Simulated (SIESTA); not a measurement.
**A series of single points on Ta2C**

System: Ta2C (P-3m1, 3 atoms in the cell).
Method: Kohn-Sham DFT of a periodic cell, PBEsol, PseudoDojo 0.4 standard, converted to PSML, no spin polarisation (SIESTA 5.4.2).

The 7 runs differ only in the geometry, by an even scaling of the cell at fixed fractional positions. The structure derives from an entry of the Crystallography Open Database.

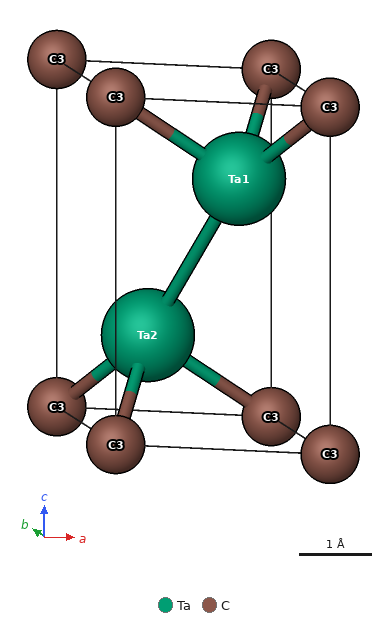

Figure 1. The structure of run 4 (ball-and-stick view of the cell of the calculation, seen slightly off an axis; atoms are numbered from 1 in the order of the input). An atom can appear more than once, as a periodic image.

### Input of run 4
```
SystemName                      Ta2C
SystemLabel                     Ta2C
NumberOfSpecies                 2
NumberOfAtoms                   3
%block ChemicalSpeciesLabel
  1  73 Ta
  2   6 C
%endblock ChemicalSpeciesLabel

LatticeConstant                 1.0 Ang
%block LatticeVectors
     3.1059000000     0.0000000000     0.0000000000
    -1.5529500000     2.6897883016     0.0000000000
     0.0000000000     0.0000000000     4.9464000000
%endblock LatticeVectors
AtomicCoordinatesFormat         Fractional
%block AtomicCoordinatesAndAtomicSpecies
     0.6666666667     0.3333333333     0.7479900000  1  Ta
     0.3333333333     0.6666666667     0.2520100000  1  Ta
     0.0000000000     0.0000000000     0.0000000000  2  C
%endblock AtomicCoordinatesAndAtomicSpecies

%block kgrid.MonkhorstPack
   10   0   0  0.0
    0  10   0  0.0
    0   0   6  0.0
%endblock kgrid.MonkhorstPack
XC.Functional                   GGA
XC.Authors                      PBEsol
PAO.BasisSize                   DZP
PAO.EnergyShift                 0.003 Ry
Mesh.Cutoff                     800 Ry
OccupationFunction              FD
ElectronicTemperature           0.05 eV
MaxSCFIterations                120
SCF.MustConverge                false
SCF.Mixer.Method                Pulay
SCF.Mixer.Weight                0.25
SCF.Mixer.History               8
SCF.DM.Tolerance                5.0e-05
SCF.H.Tolerance                 1.0e-03 eV
WriteForces                     true
Charge.Mulliken                 end
%block PAO.Basis
  Ta 5
  n=5 0 2
    3.138 0.000
  n=6 0 2
    7.687 0.000
  n=5 1 2
    3.782 0.000
  n=6 1 1
    7.687
  n=5 2 2
    7.138 0.000
%endblock PAO.Basis
```

Command:
```bash
siesta Ta2C.fdf > Ta2C.out 2>&1
```

Run 3 differs from it as follows:
```diff
-     3.1059000000     0.0000000000     0.0000000000
-    -1.5529500000     2.6897883016     0.0000000000
-     0.0000000000     0.0000000000     4.9464000000
+     3.0850544055     0.0000000000     0.0000000000
+    -1.5425272027     2.6717354872     0.0000000000
+     0.0000000000     0.0000000000     4.9132016843
```

### Results, with one run withheld

```tsv
run	volume per atom (Å³)	free energy per atom, from the lowest run given (meV)	pressure (GPa)
1	12.948	40.42	18.41
2	13.223	15.25	11.01
3	13.499	?	?
4	13.774	0.00	−1.61
5	14.050	7.45	−6.94
6	14.325	23.74	−11.89
7	14.601	48.04	−16.28
```

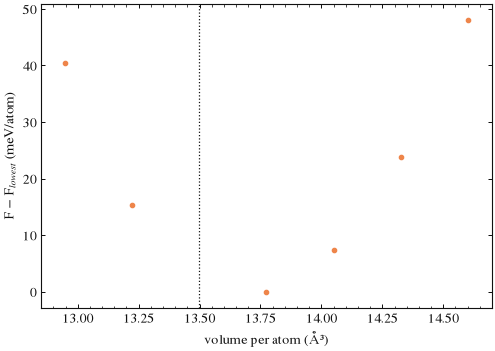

Figure 2. Free energy per atom of the runs given; the dotted line marks run 3.

What should run 3 give?

A cubic polynomial in V^(−2/3) (the Birch–Murnaghan form), fitted to the 6 runs given, misses them by at most 0.06 meV per atom. With x = V^(−2/3) − 0.17382 Å⁻², it reads F = 0.23641 − 1595.4 x + 9.1397e+05 x² + 6.7199e+05 x³ (meV per atom). At run 3 it gives 2.17 meV per atom, and the run itself gives 2.20. The slope of the fit gives a pressure −dF/dV of 4.34 GPa there, and the run prints 4.30 GPa. The fit has its minimum at 13.696 Å³ per atom, where V d²F/dV² gives 291 GPa. Cell shape and fractional positions are held, so this is the stiffness under even scaling; the relaxed bulk modulus wasn't computed.

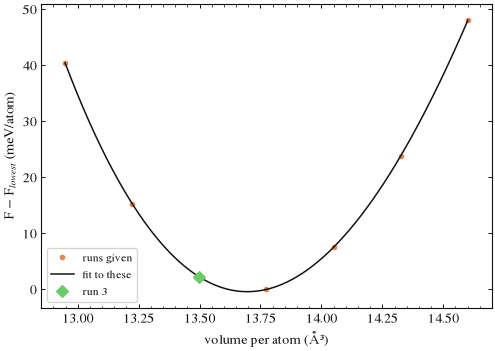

Figure 3. The fit and the withheld run.

### Some lines of the output (run 3)
```
[...]
outcell: Cell volume (Ang**3)        :     40.4968
stepf: Fermi-Dirac step function
siesta: Etot    =     -3699.346261
siesta: FreeEng =     -3699.356089
        iscf     Eharris(eV)        E_KS(eV)     FreeEng(eV)     dDmax    Ef(eV) dHmax(eV)
siesta: E_KS(eV) =            -3706.4695
siesta: E_KS - E_eggbox =     -3706.4695
siesta: Etot    =     -3706.469502
siesta: FreeEng =     -3706.475621
siesta:         Fermi =      -4.921157
siesta: Cell volume =         40.496816 Ang**3
    Orbital volume contribution        =           3.108365 eV
```

Notes: Points of doubt noted for this run: mulliken charges of long orbitals. Spin–orbit coupling is left out, which matters for Ta. With a small basis of atomic orbitals these values can differ much from converged plane-wave results.

Timing: 7 timed runs behind this (PBEsol single point; inputs of 3 atoms) took 68 to 83 s of wall time each (median 73 s), on one thread of Intel Xeon 6975P-C (Granite Rapids). The hosts were shared with other jobs, which can slow a run.
